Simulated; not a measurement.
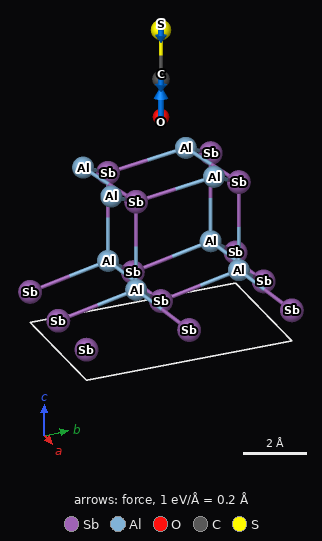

Starting geometry of a slab of composition Al8Sb8CSO (cut from the F-43m phase) with the computed forces as blue arrows. Style: ball-and-stick. Shown: the cell of the calculation, outlined in the plane, without the vacuum (origin shifted), slightly off an axis.

Case: 1 COS a cell, donor, over a hollow Al-Sb site. The slab is the (1 1 1) face of AlSb with COS on it. 8 atoms are held fixed.

Computed with an electronic-structure code, DFT PBE, scalar-relativistic, plane waves, PAW. Settings: plane-wave cutoff 420 eV; k-point mesh 2 × 2 × 1; occupations gaussian; smearing width 0.05 eV; no spin polarisation; dipole correction; atoms relaxed in a fixed cell; force threshold 0.04 eV/Å; at most 100 steps.

**Is this structure relaxed? If not, where do the atoms go?**

It isn't relaxed: the largest force vector, on the O atom, is 5.07 eV/Å. The final displacements have little in common with the starting forces (cosine between the two patterns 0.10). The O atom moves most: 1.58 Å along the normal (+c). By element the largest moves are O 1.58 Å, C 1.51 Å, S 1.47 Å, Al 0.35 Å, Sb 0.09 Å. The cell stays as it was. Near-neighbour distances that change, for instance: C–O 1.237 → 1.168 Å, C–S 1.611 → 1.568 Å, Al–Sb 2.637 → 2.674 Å, Al–Sb 2.881 → 2.862 Å. Bond angles that change, for instance: Al–Sb–Al 105.5° → 115.4°, Sb–Al–Sb 113.2° → 105.1°, Sb–Al–Sb 113.2° → 120.0°. Over 9 accepted moves (10 points after the start) the energy falls by 0.560 eV per cell of the calculation. Largest force component: 5.1 eV/Å at the start, 0.033 eV/Å at the end. 1 step only repeated the SCF at the same geometry. Cost: 87 s on 4 threads of Arm Neoverse V2 (shared host), peak memory 2.3 GiB.
